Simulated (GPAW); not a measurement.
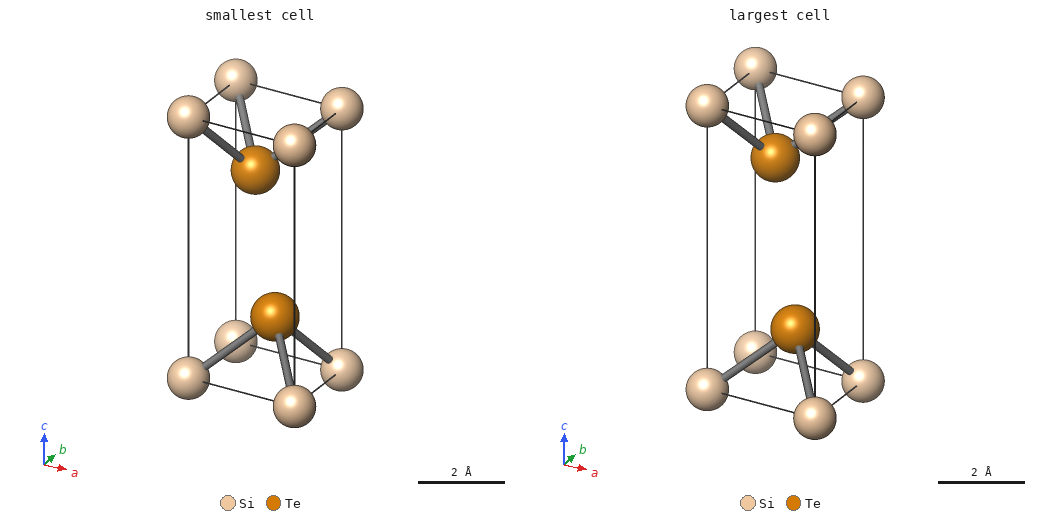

SiTe₂, cadmium iodide (CdI₂, 1T) type, space group P-3m1 (No. 164), relaxed (cell and atoms, zero pressure) with five choices of dispersion term on top of PBEsol; the smallest and the largest of the relaxed conventional cells are drawn to one scale (sticks follow a distance rule). The start was a structure listed in the Materials Project. It needn't be the stable form of this composition.

Alike in all runs: GPAW 26.7.0; functional PBEsol; potentials PAW data sets generated in the run's folder for this functional; cutoff 600 eV; k mesh 7 × 7 × 4 on the run's cell of 3 atoms; occupations fermi-dirac, width 0.05 eV; no spin polarisation; no spin-orbit coupling. All runs are metallic.

```tsv
level	volume (Å³/atom)	a (Å)	c (Å)
D3	25.73	3.706	6.489
none	?	?	?
D3(BJ)-ATM	24.71	3.681	6.319
D4	25.11	3.697	6.366
D3(BJ)	24.58	3.676	6.302
```

Q: Fill in the row of none.

A: Volume 27.51 Å³/atom; a 3.731 Å; c 6.846 Å. That is the largest volume of all.

Q: Order the levels by the relaxed volume, smallest first.

A: D3(BJ) (24.58 Å³/atom), D3(BJ)-ATM (24.71 Å³/atom), D4 (25.11 Å³/atom), D3 (25.73 Å³/atom), none (27.51 Å³/atom). Rows within a few tenths of a per cent can't be told apart.

Caveat: semilocal functionals underestimate gaps, so a compound with a small gap can come out metallic; the grids may change between steps; the relaxed volumes lie -17 to -7 % from the starting cell; pairwise dispersion terms can overbind metals strongly; GGAs such as PBE, without a dispersion term, bind van der Waals layers too weakly, while LDA tends to overbind them.

Cost: 5 timed runs behind this (inputs of 3 atoms) needed 4.4 to 7.4 min of wall time each (median 4.8 min), on one thread of Arm Neoverse V1. For example: PBEsol cell relaxation, 4.4 min; PBEsol+D3 cell relaxation, 4.7 min; PBEsol+D3(BJ) cell relaxation, 4.8 min; PBEsol+D4 cell relaxation, 7.4 min. Each time covers all that its run computed. The hosts were shared with other jobs.
